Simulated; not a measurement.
The input:

```yaml
crystal:
  lattice:
    - [0.0, 2.82685, 2.82685]
    - [2.82685, 0.0, 2.82685]
    - [2.82685, 2.82685, 0.0]
  atoms:
    - { symbol: As, position: [0.75, 0.75, 0.75] }
    - { symbol: Ga, position: [0.0, 0.0, 0.0] }
hamiltonian:
  xc: blyp
  pseudopotentials: { kind: paw }
kpoints:
  mp_grid: { grid: [8, 8, 8] }
  band_path:
    path:
      - [[0.0, 0.0, 0.0], [0.5, 0.0, 0.5], [0.5, 0.25, 0.75], [0.375, 0.375, 0.75], [0.0, 0.0, 0.0], [0.5, 0.5, 0.5], [0.625, 0.25, 0.625], [0.5, 0.25, 0.75], [0.5, 0.5, 0.5], [0.375, 0.375, 0.75]]
      - [[0.625, 0.25, 0.625], [0.5, 0.0, 0.5]]
    npoints: 14
scf:
  occupations: { method: fermi_dirac, width: 0.05 }
  n_extra_bands: 6
output:
  forces: true
  stress: true
  eigenvalues: true
  fatbands: false
  write_density: true
  write_potential: true
  elf: true
  volumetric_format: npy
```

System: zincblende GaAs, space group F-43m, 2 atoms in the primitive cell.

Level of theory: BLYP, built-in PAW, no spin polarisation, no spin-orbit coupling, 8×8×8 k mesh, 420 eV cutoff.

What will the band structure look like? The path is Γ–X–W–K–Γ–L–U–W–L–K|U–X.

The bands leave a gap. The gap along this path is 0.35 eV and direct: both edges lie at Γ. Three bands meet at the valence-band top at Γ: it is triply degenerate (spin aside). The direct gaps are 0.35 eV at Γ, 4.27 eV at X and 4.30 eV at K.

Spin-orbit coupling is left out, which matters for As. The PAW data sets were made with another functional. LDA, GGA and most meta-GGA functionals understate gaps. The cell is at 7 GPa in this functional.

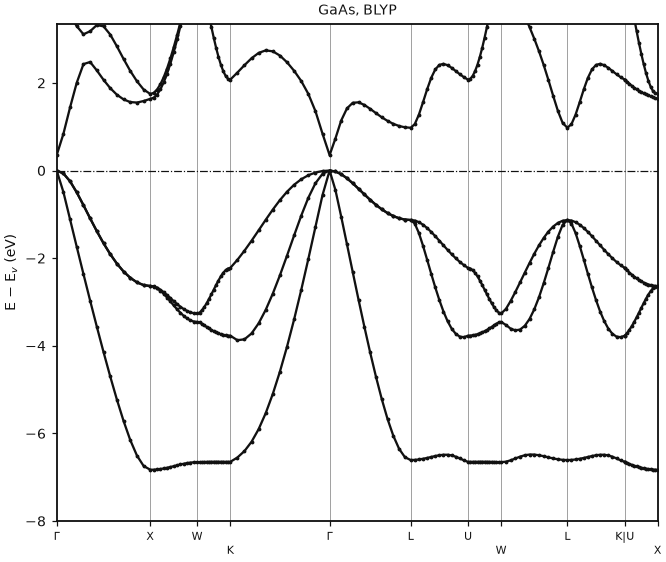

Band structure. Energies are counted from the top of the valence band.

Run time: the BLYP band structure behind this (2 atoms in its input) took 8.6 s on 2 threads of Intel Xeon at 2.5 GHz (Skylake/Cascade Lake), with a peak memory of 0.37 GiB. Launch command: `dft run input.yaml --threads 2 --pin off --max-ram 5632MiB --backend cpu --events-out ev --progress --plain --runs-dir out`. The host was shared, and the program was a development build.
